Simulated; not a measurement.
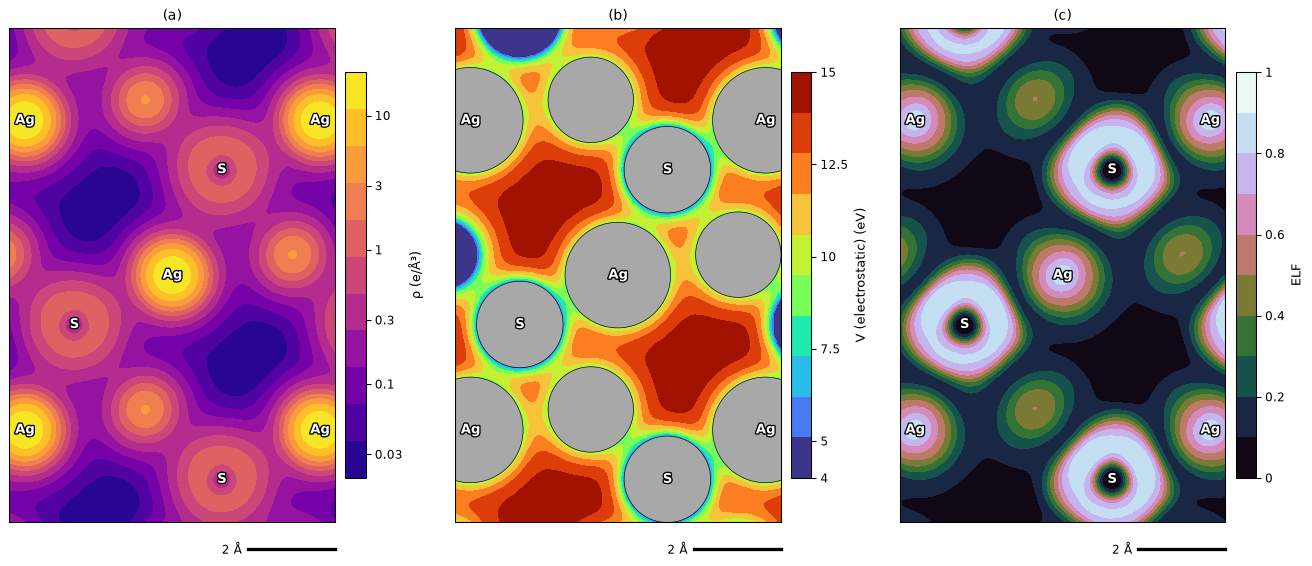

*Ag₃SI. (a) valence charge density (pseudo); (b) electrostatic potential (local pseudopotential plus Hartree) felt by an electron; (c) electron localisation function on the (011̄) plane of the conventional cell. Grey discs cover the atomic cores in the potential map.*

Space group R3; not relaxed (largest force 0.5 eV/Å); computed pressure about −4 GPa in this cell.

Computed with an electronic-structure code, DFT PBEsol, scalar-relativistic, plane waves, PAW.

```
Ag S I
1.0
     6.80610    0.00000    0.00000
    -3.40305    5.89425    0.00000
     0.00000    0.00000    8.94440
Ag S I
9 3 3
Direct
  0.39441 0.12453 0.14408
  0.06107 0.45786 0.47742
  0.72774 0.79119 0.81075
  0.87547 0.26988 0.14408
  0.54214 0.60321 0.47742
  0.20881 0.93655 0.81075
  0.73012 0.60559 0.14408
  0.39679 0.93893 0.47742
  0.06345 0.27226 0.81075
  0.00000 0.00000 0.04565
  0.66667 0.33333 0.37898
  0.33333 0.66667 0.71232
  0.33333 0.66667 0.15766
  0.00000 0.00000 0.49100
  0.66667 0.33333 0.82433
```

> What do the fields say about this system?

The section cuts through Ag and S sites. Atoms just off the plane (Ag, 0.7 Å away) can leave unmarked features too. Ag–S (2.53 Å): the density is about 0.41 e/Å³ at the midpoint; the ELF peaks at about 0.90 in the valence shell of S, 0.8 Å from its nucleus, and drops to about 0.15 between the two atoms. Ag–S (2.69 Å): ρ at the midpoint is about 0.3 e/Å³; the ELF peaks at about 0.80 in the valence shell of S, 0.8 Å from its nucleus, and drops to about 0.15 between the two atoms. Between the atoms the lowest density in this plane is 0.02 e/Å³. The features right at Ag lie inside the PAW spheres, where the map follows smoothed inner orbitals and isn't to be read closely. Outside the cores the potential energy rises away from the atoms and is highest about 2.4 Å from the nearest atoms; its zero is arbitrary.

> Does the calculation give a band gap?

It is gapped, with a Kohn–Sham gap of 0.34 eV on the k-point mesh, an upper bound to the gap of this method.

Cost: the PBEsol single point behind this (5 atoms in its input) took 23 s (wall time) on one thread of AMD EPYC 9R45 (Zen 5), with a peak memory of 0.73 GiB. Launch command: `dft run input.yaml --threads 1 --pin off --max-ram 2048MiB --backend cpu --events-out ev --progress --plain --runs-dir out`. The host was shared, so the time is rough. The program was a development build.
